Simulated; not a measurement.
## Nudged elastic band of C28H (part 1 of 3)

The run: nudged elastic band of C28H (defect cell, 29 atoms in the cell). Method and program: DFT PBE, scalar-relativistic, plane waves, PAW, no spin polarisation.

The structure derives from a Materials Project entry. It belongs to a series of runs on one base structure; here: climbing-image band for the jump of H by 2.02 A. Figures and captions count atoms from 1; the log counts them from 0 in places.

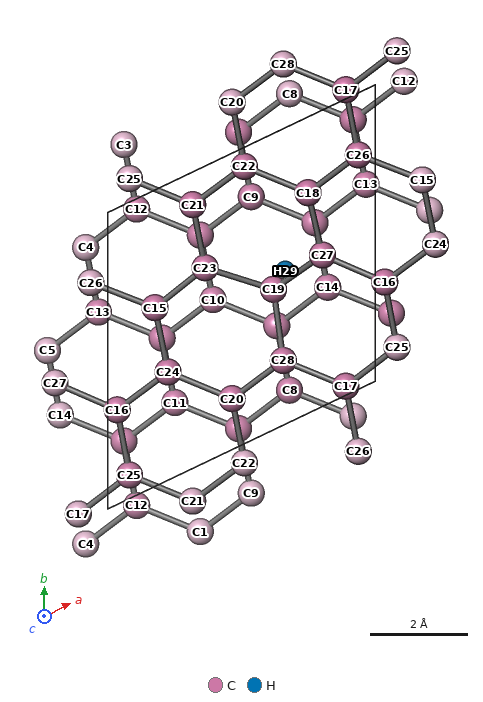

Fig. 1: The starting structure (ball-and-stick view of the cell of the calculation, along the c axis; neighbours outside the cell are drawn fainter; atoms are numbered from 1 in the order of the input). An atom can appear more than once, as a periodic image.

Summary:

```csv
quantity,value
outcome,converged
"highest image above the start",0.779 eV
"highest image above the end",0.779 eV
electrons treated,113
hardware,"4 threads of Arm Neoverse V1, 24 GiB of memory available, shared host"
wall time,57 min (CPU time 2.4 h)
peak memory,3.9 GiB
```

Notes:

The order of the saddle point was not checked.

Input file:
```yaml
crystal:
  lattice:
    - [6.1662906811, -2.1360657508, 0.0]
    - [1.2332581362, -6.4081972523, 0.0]
    - [2.4665162724, -2.8480876677, -8.5756693636]
  atoms:
    - { symbol: C, position: [0.3461027936, 0.7748007127, 0.2472433827] }
    - { symbol: C, position: [0.2033200425, 0.4890667218, 0.2472692577] }
    - { symbol: C, position: [0.0604641098, 0.2033184205, 0.2472423349] }
    - { symbol: C, position: [0.9175835568, 0.9176798828, 0.24724317] }
    - { symbol: C, position: [0.7745913299, 0.6318112503, 0.2476113664] }
    - { symbol: C, position: [0.6318496151, 0.3461698535, 0.2472665074] }
    - { symbol: C, position: [0.4889542552, 0.0605350662, 0.2472685537] }
    - { symbol: C, position: [0.6794647166, 0.1081034778, 0.2472757368] }
    - { symbol: C, position: [0.5364649664, 0.822452369, 0.247372336] }
    - { symbol: C, position: [0.3937645534, 0.5366838148, 0.2472757448] }
    - { symbol: C, position: [0.2508872288, 0.2509788922, 0.2472759151] }
    - { symbol: C, position: [0.1080624575, 0.9652778969, 0.2472069928] }
    - { symbol: C, position: [0.9652353991, 0.6795369742, 0.2473690896] }
    - { symbol: C, position: [0.822319091, 0.3936812376, 0.2473709559] }
    - { symbol: C, position: [0.1763798678, 0.6031883355, 0.7594824738] }
    - { symbol: C, position: [0.0354640986, 0.3192443322, 0.7567563974] }
    - { symbol: C, position: [0.8899879337, 0.0307347232, 0.7594732357] }
    - { symbol: C, position: [0.7488327062, 0.7443370788, 0.7594787667] }
    - { symbol: C, position: [0.6197020594, 0.4740477191, 0.7155862339] }
    - { symbol: C, position: [0.4648973722, 0.1719193055, 0.7567509358] }
    - { symbol: C, position: [0.3175687294, 0.8898214136, 0.7567528256] }
    - { symbol: C, position: [0.5107359448, 0.9355304591, 0.7573698829] }
    - { symbol: C, position: [0.3637753655, 0.657205811, 0.7517885095] }
    - { symbol: C, position: [0.2253979547, 0.3650826985, 0.7573770693] }
    - { symbol: C, position: [0.0811717333, 0.0797471424, 0.7573807602] }
    - { symbol: C, position: [0.9366916995, 0.7910491756, 0.7645956792] }
    - { symbol: C, position: [0.8028502543, 0.5106165964, 0.7517878793] }
    - { symbol: C, position: [0.6562755539, 0.2181311362, 0.7517765059] }
    - { symbol: H, position: [0.6635405783, 0.518022324, 0.583859208] }
basis:
  ecutwfc: 420
  xc_grid: 2
kpoints:
  mp_grid: { grid: [4, 4, 4], shift: [0.0, 0.0, 0.0] }
hamiltonian:
  xc: pbe
scf:
  occupations: { method: gaussian, width: 0.1 }
output:
  forces: true
neb:
  images: 5
  f_tol: 0.05
  max_iterations: 70
  order_check: false
  final_atoms:
    - { symbol: C, position: [0.342794189, 0.772769686, 0.2482114905] }
    - { symbol: C, position: [0.2089508244, 0.4923365543, 0.2354043208] }
    - { symbol: C, position: [0.0644695409, 0.2036362869, 0.2426301171] }
    - { symbol: C, position: [0.9202528576, 0.9182996359, 0.2426192398] }
    - { symbol: C, position: [0.7818688638, 0.626183196, 0.2482234941] }
    - { symbol: C, position: [0.6349173015, 0.3478577224, 0.2426229307] }
    - { symbol: C, position: [0.4893834036, 0.0652547301, 0.2482121207] }
    - { symbol: C, position: [0.6807556678, 0.1114648282, 0.2432436026] }
    - { symbol: C, position: [0.5259522809, 0.8093360124, 0.2844137661] }
    - { symbol: C, position: [0.3968116645, 0.539050677, 0.2405175262] }
    - { symbol: C, position: [0.2556629212, 0.2526485517, 0.2405212333] }
    - { symbol: C, position: [0.1101785864, 0.9641429686, 0.2432471744] }
    - { symbol: C, position: [0.9692652768, 0.6801958926, 0.2405267643] }
    - { symbol: C, position: [0.8280806945, 0.3935676134, 0.2432490642] }
    - { symbol: C, position: [0.177547631, 0.6062896714, 0.752627664] }
    - { symbol: C, position: [0.0347221031, 0.3205473472, 0.7527930072] }
    - { symbol: C, position: [0.8918965222, 0.0348439312, 0.7527242632] }
    - { symbol: C, position: [0.7490211078, 0.7491420361, 0.7527240849] }
    - { symbol: C, position: [0.6063187624, 0.4633712844, 0.7526290441] }
    - { symbol: C, position: [0.4633161852, 0.1777241131, 0.7527242552] }
    - { symbol: C, position: [0.3204630258, 0.8921414628, 0.7526309104] }
    - { symbol: C, position: [0.5109332782, 0.9396560221, 0.7527307423] }
    - { symbol: C, position: [0.3681887497, 0.6540139466, 0.7523886336] }
    - { symbol: C, position: [0.2251992873, 0.368146889, 0.7527566173] }
    - { symbol: C, position: [0.0823201172, 0.0825066095, 0.75275683] }
    - { symbol: C, position: [0.9394649338, 0.7967578751, 0.7527314463] }
    - { symbol: C, position: [0.7966815795, 0.5110248652, 0.7527576651] }
    - { symbol: C, position: [0.6538301465, 0.2252859759, 0.7527334926] }
    - { symbol: H, position: [0.481977676, 0.7654221103, 0.416140792] }
```

Command:
```bash
dft run input.yaml --threads 4 --pin off --max-ram 10240MiB --backend cpu --events-out ev --progress --plain --runs-dir out
```

Log:
```
Warning: neb: disabling space-group detection — the band's intermediate images generally break the endpoint symmetry, so no spatial operation reduces the k-mesh or symmetrises the density, except that a semilocal band can use its path's symmetry ahead of convergence; time reversal is kept, so that k and −k are solved as one point where they differ and the mesh holds both, and exact exchange and, on two spinor components, a DFT+U term hold to it where the run has them: on two components no moment then forms, and a state that bears one, which a typed moment (crystal.atoms[].spin; refused beside efield: under a hybrid functional) reaches, can lie lower, under hf by electronvolts; crystal.symmetry.detect: false (a key that needs symmetry detection or time reversal refuses this as the deck is read) with time_reversal: false beside it drops time reversal too
Engine: dft, aarch64-unknown-linux-gnu
Pseudopotentials: kind: paw
Pseudopotential: C, paw, valence charge 4, recommended cutoff 420 eV (normal), C.paw
Pseudopotential: H, paw, valence charge 1, recommended cutoff 420 eV (normal), H.paw
Functional definition: PBE
  parameter kappa = 0.804
  parameter beta = 0.06672455060314922
  exchange = pbe_x(kappa = kappa, mu = beta*pi^2/3)
  correlation = pbe_c(beta = beta)
parallel-image band execution: 4 concurrent image workers
NEB image 0
Crystal: 29 atoms, lattice volume = 316.275 Å³
Basis set: ecut = 420 eV, 6125 PW (Γ), exchange–correlation on 90×90×128 points (8 copies of the dense FFT grid, shifted against one another)
Bands: 86, of which v1, the nominal top of the filled ones, is band 57 counted from 1 (56 counted from 0)
Symmetry: 1 space group operations
k-points: 36 of 64 (time reversal used)
Non-local potential: C, projectors of the file, l = 0: 2, l = 1: 2, l = 2: 1
Non-local potential: H, projectors of the file, l = 0: 2, l = 1: 1
PAW form: soft (Blöchl's): semilocal exchange-correlation on the pseudo side does not see the compensation charge
PAW one-centre angular grid: C, 110 points (default); XC on 64 Gauss nodes
PAW one-centre angular grid: H, 110 points (default); XC on 64 Gauss nodes
Initial density: superposition of atomic densities (neutral atoms: chi_scale 0, normalization atom), corrected by the library's trained network
Initial wavefunctions: pseudopotential atomic-orbital guess
Functional: x = pbe(κ = 0.804, μ = 0.2195149727645171), c = pbe(β = 0.06672455060314922)
SCF iter   1: F=—  HF=-7040.795436 eV  |F-HF|=—  |Δ(HF+E_count)|=         —  Δρ=4.88e-3  dr2=1.48e-1  ethr=1.77e-3  ⟨swp⟩=11.9  Hψ=20417  notcnv=0  defer=320
preconditioner: auto → LDOS  [insulator: Δε(μ)=0.167 eV  Ē_g=15.229 eV  σ=0.100 eV  W_gap=0.75  n_scr=72 (ndim 8)  ℏωp=22.2 eV  f_vac=0.224  D(μ)=5.31/eV (n_scr^D=28)  ε∞_Penn≈3.1  β→1.0]
SCF iter   2: F=—  HF=-7040.778636 eV  |F-HF|=—  |Δ(HF+E_count)|=   1.68e-2  Δρ=3.02e-3  dr2=3.91e-2  ethr=1.31e-4  ⟨swp⟩=2.2  Hψ=5499  notcnv=0  defer=798
SCF iter   3: F=—  HF=-7040.776519 eV  |F-HF|=—  |Δ(HF+E_count)|=   2.12e-3  Δρ=2.03e-3  dr2=3.09e-2  ethr=3.46e-5  ⟨swp⟩=2.0  Hψ=4147  notcnv=0  defer=798
SCF iter   4: F=—  HF=-7040.771918 eV  |F-HF|=—  |Δ(HF+E_count)|=   4.60e-3  Δρ=1.28e-3  dr2=1.11e-2  ethr=2.73e-5  ⟨swp⟩=2.0  Hψ=3813  notcnv=0  defer=798
SCF iter   5: F=—  HF=-7040.770304 eV  |F-HF|=—  |Δ(HF+E_count)|=   1.61e-3  Δρ=8.86e-4  dr2=4.15e-3  ethr=9.81e-6  ⟨swp⟩=2.0  Hψ=3528  notcnv=0  defer=798
SCF iter   6: F=—  HF=-7040.769533 eV  |F-HF|=—  |Δ(HF+E_count)|=   7.71e-4  Δρ=5.16e-4  dr2=1.20e-3  ethr=3.68e-6  ⟨swp⟩=3.0  Hψ=4128  notcnv=0  defer=798
SCF iter   7: F=—  HF=-7040.769319 eV  |F-HF|=—  |Δ(HF+E_count)|=   2.14e-4  Δρ=2.35e-4  dr2=2.06e-4  ethr=1.06e-6  ⟨swp⟩=2.0  Hψ=3234  notcnv=0  defer=798
SCF iter   8: F=—  HF=-7040.769317 eV  |F-HF|=—  |Δ(HF+E_count)|=   2.15e-6  Δρ=1.58e-4  dr2=1.35e-4  ethr=1.83e-7  ⟨swp⟩=2.0  Hψ=3877  notcnv=0  defer=796
SCF iter   9: F=—  HF=-7040.769292 eV  |F-HF|=—  |Δ(HF+E_count)|=   2.52e-5  Δρ=9.05e-5  dr2=3.42e-5  ethr=1.19e-7  ⟨swp⟩=2.0  Hψ=3799  notcnv=0  defer=796
SCF iter  10: F=—  HF=-7040.769068 eV  |F-HF|=—  |Δ(HF+E_count)|=   2.24e-4  Δρ=6.30e-5  dr2=1.64e-5  ethr=3.03e-8  ⟨swp⟩=2.0  Hψ=4115  notcnv=0  defer=746
SCF iter  11: F=—  HF=-7040.769066 eV  |F-HF|=—  |Δ(HF+E_count)|=   2.35e-6  Δρ=4.21e-5  dr2=7.54e-6  ethr=1.45e-8  ⟨swp⟩=2.1  Hψ=3427  notcnv=0  defer=746
SCF iter  12: F=—  HF=-7040.769064 eV  |F-HF|=—  |Δ(HF+E_count)|=   1.53e-6  Δρ=2.46e-5  dr2=2.08e-6  ethr=6.67e-9  ⟨swp⟩=2.0  Hψ=3786  notcnv=0  defer=746
SCF iter  13: F=—  HF=-7040.769064 eV  |F-HF|=—  |Δ(HF+E_count)|=   2.09e-7  Δρ=1.38e-5  dr2=5.93e-7  ethr=1.84e-9  ⟨swp⟩=2.0  Hψ=4150  notcnv=0  defer=746
SCF iter  14: F=—  HF=-7040.769064 eV  |F-HF|=—  |Δ(HF+E_count)|=   4.15e-8  Δρ=5.97e-6  dr2=1.52e-7  ethr=5.25e-10  ⟨swp⟩=2.0  Hψ=4129  notcnv=0  defer=746
SCF iter  15: F=-7040.769064 eV  HF=-7040.769064 eV  |F-HF|=2.16e-8  |Δ(HF+E_count)|=   9.04e-9  Δρ=3.41e-6  dr2=4.96e-8  ethr=8.85e-11  ⟨swp⟩=4.4  Hψ=8869  notcnv=0
SCF 1 converged in 15 iterations: F = -7040.769064 eV  dr2 = 4.96e-8
  greatest PAW one-centre occupation: 0.674 electrons in one spin orbital (limit 2), on the C atom at site 16 (counted from 0), in its partial waves of l = 0
NSCF: frozen V_eff on 36 k-points
NEB image 6
SCF iter   1: F=—  HF=-7040.795048 eV  |F-HF|=—  |Δ(HF+E_count)|=         —  Δρ=4.86e-3  dr2=1.47e-1  ethr=1.77e-3  ⟨swp⟩=12.0  Hψ=20474  notcnv=0  defer=310
preconditioner: auto → LDOS  [insulator: Δε(μ)=0.167 eV  Ē_g=15.227 eV  σ=0.100 eV  W_gap=0.75  n_scr=72 (ndim 8)  ℏωp=22.2 eV  f_vac=0.224  D(μ)=5.31/eV (n_scr^D=28)  ε∞_Penn≈3.1  β→1.0]
SCF iter   2: F=—  HF=-7040.778495 eV  |F-HF|=—  |Δ(HF+E_count)|=   1.66e-2  Δρ=3.01e-3  dr2=3.89e-2  ethr=1.30e-4  ⟨swp⟩=2.2  Hψ=5483  notcnv=0  defer=798
SCF iter   3: F=—  HF=-7040.776585 eV  |F-HF|=—  |Δ(HF+E_count)|=   1.91e-3  Δρ=2.03e-3  dr2=3.11e-2  ethr=3.44e-5  ⟨swp⟩=2.0  Hψ=4143  notcnv=0  defer=798
SCF iter   4: F=—  HF=-7040.771890 eV  |F-HF|=—  |Δ(HF+E_count)|=   4.70e-3  Δρ=1.28e-3  dr2=1.10e-2  ethr=2.75e-5  ⟨swp⟩=2.0  Hψ=3813  notcnv=0  defer=798
SCF iter   5: F=—  HF=-7040.770290 eV  |F-HF|=—  |Δ(HF+E_count)|=   1.60e-3  Δρ=8.83e-4  dr2=4.09e-3  ethr=9.74e-6  ⟨swp⟩=2.0  Hψ=3528  notcnv=0  defer=798
SCF iter   6: F=—  HF=-7040.769534 eV  |F-HF|=—  |Δ(HF+E_count)|=   7.56e-4  Δρ=5.15e-4  dr2=1.18e-3  ethr=3.62e-6  ⟨swp⟩=3.0  Hψ=4128  notcnv=0  defer=798
SCF iter   7: F=—  HF=-7040.769332 eV  |F-HF|=—  |Δ(HF+E_count)|=   2.02e-4  Δρ=2.34e-4  dr2=2.06e-4  ethr=1.05e-6  ⟨swp⟩=2.0  Hψ=3234  notcnv=0  defer=798
SCF iter   8: F=—  HF=-7040.769318 eV  |F-HF|=—  |Δ(HF+E_count)|=   1.45e-5  Δρ=1.57e-4  dr2=1.36e-4  ethr=1.83e-7  ⟨swp⟩=2.0  Hψ=3882  notcnv=0  defer=797
SCF iter   9: F=—  HF=-7040.769292 eV  |F-HF|=—  |Δ(HF+E_count)|=   2.52e-5  Δρ=9.01e-5  dr2=3.40e-5  ethr=1.20e-7  ⟨swp⟩=2.0  Hψ=3804  notcnv=0  defer=797
SCF iter  10: F=—  HF=-7040.769068 eV  |F-HF|=—  |Δ(HF+E_count)|=   2.24e-4  Δρ=6.28e-5  dr2=1.63e-5  ethr=3.01e-8  ⟨swp⟩=2.0  Hψ=4115  notcnv=0  defer=745
SCF iter  11: F=—  HF=-7040.769066 eV  |F-HF|=—  |Δ(HF+E_count)|=   2.38e-6  Δρ=4.19e-5  dr2=7.48e-6  ethr=1.44e-8  ⟨swp⟩=2.1  Hψ=3433  notcnv=0  defer=745
SCF iter  12: F=—  HF=-7040.769064 eV  |F-HF|=—  |Δ(HF+E_count)|=   1.52e-6  Δρ=2.43e-5  dr2=2.01e-6  ethr=6.62e-9  ⟨swp⟩=2.0  Hψ=3677  notcnv=0  defer=745
SCF iter  13: F=—  HF=-7040.769064 eV  |F-HF|=—  |Δ(HF+E_count)|=   1.77e-7  Δρ=1.40e-5  dr2=6.28e-7  ethr=1.78e-9  ⟨swp⟩=2.0  Hψ=4155  notcnv=0  defer=745
SCF iter  14: F=—  HF=-7040.769064 eV  |F-HF|=—  |Δ(HF+E_count)|=   5.99e-8  Δρ=5.97e-6  dr2=1.50e-7  ethr=5.56e-10  ⟨swp⟩=2.0  Hψ=4132  notcnv=0  defer=745
SCF iter  15: F=-7040.769064 eV  HF=-7040.769064 eV  |F-HF|=2.07e-8  |Δ(HF+E_count)|=   8.32e-9  Δρ=3.42e-6  dr2=4.88e-8  ethr=8.85e-11  ⟨swp⟩=4.2  Hψ=8849  notcnv=0
SCF 2 converged in 15 iterations: F = -7040.769064 eV  dr2 = 4.88e-8
[... from here on the iterations of each SCF are left out, up to the last one ...]
NSCF: frozen V_eff on 36 k-points
NEB end point (image 0): max|allowed force component| = 1.945e-3 eV/Å (the criterion of neb.relax_end_points is 1.000e-2)
NEB end point (image 6): max|allowed force component| = 2.265e-3 eV/Å (the criterion of neb.relax_end_points is 1.000e-2)
NEB image 1
preconditioner: auto → LDOS  [metal: Δε(μ)=0.006 eV  Ē_g=15.164 eV  σ=0.100 eV  W_gap=0.04  n_scr=72 (ndim 8)  ℏωp=22.2 eV  f_vac=0.219  D(μ)=5.29/eV (n_scr^D=28)  β→1.0]
SCF 3 converged in 19 iterations: F = -7040.103833 eV  dr2 = 5.99e-8
NEB image 2
preconditioner: auto → LDOS  [metal: Δε(μ)=0.056 eV  Ē_g=15.129 eV  σ=0.100 eV  W_gap=0.31  n_scr=72 (ndim 8)  ℏωp=22.2 eV  f_vac=0.212  D(μ)=3.74/eV (n_scr^D=14)  β→1.0]
SCF 4 converged in 13 iterations: F = -7039.371393 eV  dr2 = 3.65e-8
NEB image 3
preconditioner: auto → LDOS  [metal: Δε(μ)=0.053 eV  Ē_g=15.098 eV  σ=0.100 eV  W_gap=0.28  n_scr=72 (ndim 8)  ℏωp=22.2 eV  f_vac=0.203  D(μ)=4.68/eV (n_scr^D=22)  β→1.0]
SCF 5 converged in 11 iterations: F = -7039.142184 eV  dr2 = 1.67e-8
NEB image 4
preconditioner: auto → LDOS  [metal: Δε(μ)=0.055 eV  Ē_g=15.127 eV  σ=0.100 eV  W_gap=0.30  n_scr=72 (ndim 8)  ℏωp=22.2 eV  f_vac=0.211  D(μ)=3.70/eV (n_scr^D=14)  β→1.0]
SCF 6 converged in 13 iterations: F = -7039.368959 eV  dr2 = 3.51e-8
NEB image 5
preconditioner: auto → LDOS  [metal: Δε(μ)=0.007 eV  Ē_g=15.163 eV  σ=0.100 eV  W_gap=0.04  n_scr=72 (ndim 8)  ℏωp=22.2 eV  f_vac=0.219  D(μ)=5.29/eV (n_scr^D=28)  β→1.0]
SCF 7 converged in 19 iterations: F = -7040.102055 eV  dr2 = 6.06e-8
NEB iter   1: max|band force component| = 1.662e0 eV/Å  barrier→ = 1.6269 eV  barrier← = 1.6269 eV  Δτ_max = 0.1862 Å  (105 SCF iters)
NEB image 1
Initial density: handed on by an earlier stage of this run
Initial wavefunctions: those handed on with the density
preconditioner: auto → LDOS  [insulator: Δε(μ)=0.131 eV  Ē_g=15.183 eV  σ=0.100 eV  W_gap=0.63  n_scr=72 (ndim 8)  ℏωp=22.2 eV  f_vac=0.225  D(μ)=5.91/eV (n_scr^D=28)  ε∞_Penn≈3.1  β→1.0]
SCF 8 converged in 14 iterations: F = -7040.596709 eV  dr2 = 5.87e-8
NEB image 2
preconditioner: auto → LDOS  [metal: Δε(μ)=0.050 eV  Ē_g=15.178 eV  σ=0.100 eV  W_gap=0.28  n_scr=72 (ndim 8)  ℏωp=22.2 eV  f_vac=0.226  D(μ)=4.12/eV (n_scr^D=22)  β→1.0]
SCF 9 converged in 15 iterations: F = -7039.944410 eV  dr2 = 3.57e-8
NEB image 3
preconditioner: auto → LDOS  [metal: Δε(μ)=0.040 eV  Ē_g=15.142 eV  σ=0.100 eV  W_gap=0.22  n_scr=72 (ndim 8)  ℏωp=22.2 eV  f_vac=0.224  D(μ)=2.90/eV (n_scr^D=14)  β→1.0]
SCF 10 converged in 12 iterations: F = -7039.361387 eV  dr2 = 2.52e-8
NEB image 4
preconditioner: auto → LDOS  [metal: Δε(μ)=0.024 eV  Ē_g=15.176 eV  σ=0.100 eV  W_gap=0.13  n_scr=72 (ndim 8)  ℏωp=22.2 eV  f_vac=0.226  D(μ)=4.28/eV (n_scr^D=22)  β→1.0]
SCF 11 converged in 14 iterations: F = -7039.906820 eV  dr2 = 9.29e-8
NEB image 5
preconditioner: auto → LDOS  [insulator: Δε(μ)=0.129 eV  Ē_g=15.184 eV  σ=0.100 eV  W_gap=0.63  n_scr=72 (ndim 8)  ℏωp=22.2 eV  f_vac=0.225  D(μ)=5.92/eV (n_scr^D=28)  ε∞_Penn≈3.1  β→1.0]
SCF 12 converged in 13 iterations: F = -7040.595434 eV  dr2 = 7.79e-8
NEB iter   2: max|band force component| = 2.328e0 eV/Å  barrier→ = 1.4077 eV  barrier← = 1.4077 eV  Δτ_max = 0.0938 Å  (68 SCF iters)
[... from here on the SCF iterations and repeated set-up lines of each step are left out, up to the last step ...]
NEB image 1
SCF 13 converged in 14 iterations: F = -7040.711323 eV  dr2 = 5.78e-8
NEB image 2
SCF 14 converged in 13 iterations: F = -7040.282381 eV  dr2 = 5.04e-8
NEB image 3
SCF 15 converged in 11 iterations: F = -7039.396517 eV  dr2 = 3.00e-8
NEB image 4
SCF 16 converged in 13 iterations: F = -7040.243764 eV  dr2 = 7.51e-8
NEB image 5
SCF 17 converged in 14 iterations: F = -7040.712318 eV  dr2 = 5.87e-8
NEB iter   3: max|band force component| = 2.296e0 eV/Å  barrier→ = 1.3725 eV  barrier← = 1.3725 eV  Δτ_max = 0.0916 Å  (65 SCF iters)
NEB image 1
SCF 18 converged in 12 iterations: F = -7040.743146 eV  dr2 = 9.42e-8
```
